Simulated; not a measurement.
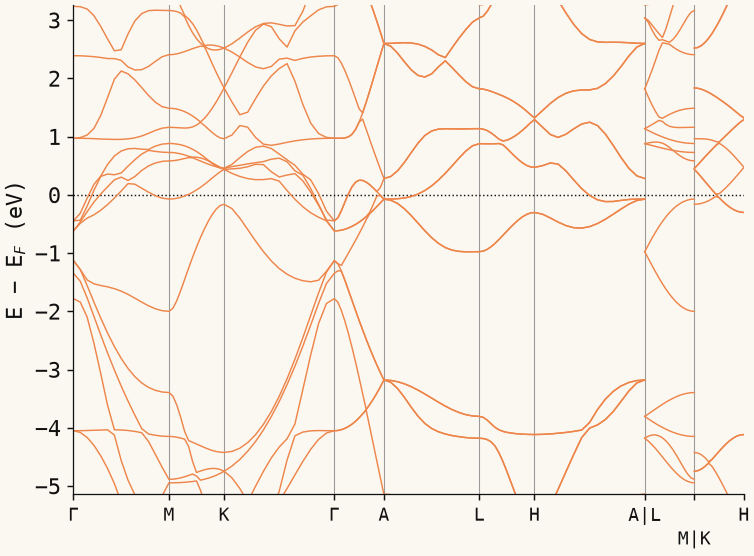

Band structure. Energies are counted from the Fermi level.

Q: Which of these calculations gave it?
A. cubic perovskite-type KMgF₃, space group Pm-3m, 5 atoms in the cell (cubic a = 3.986 Å); r2SCAN
B. NiAs-type TiTe, space group P6_3/mmc, 4 atoms in the cell (a = 3.842 Å, c = 6.403 Å (hexagonal axes)); r2SCAN
C. GaGeTe, space group R-3m (No. 166), 6 atoms in the primitive cell (a = 4.072 Å, c = 36.015 Å (hexagonal axes)); PBEsol

A: B. A metal: bands cross the Fermi level along this path. At H the nearest levels lie 0.30 eV below and 0.47 eV above the Fermi level. A hexagonal (primitive) lattice: the path Γ–M–K–Γ–A–L–H–A|L–M|K–H runs through the special points of its Brillouin zone.

Computed with an electronic-structure code: r2SCAN, built-in PAW, no spin polarisation, no spin-orbit coupling, 8×8×4 k mesh, 500 eV cutoff, Fermi-Dirac smearing of 0.05 eV.

Spin-orbit coupling is left out, which matters for Te. The PAW data sets were made with another functional. The cell is at 8 GPa in this functional. Bands are joined in order of energy, so crossings between the computed points show as kinks or gaps.

Wall times: r2SCAN band structure (2 runs, 4 to 5 atoms), 5.1 to 25 s each; PBEsol band structure (6 atoms), 79 s. They ran on 2 threads of various AMD EPYC and Intel Xeon processors. Each time covers all that its run computed. The hosts were shared with other jobs. The program was a development build.
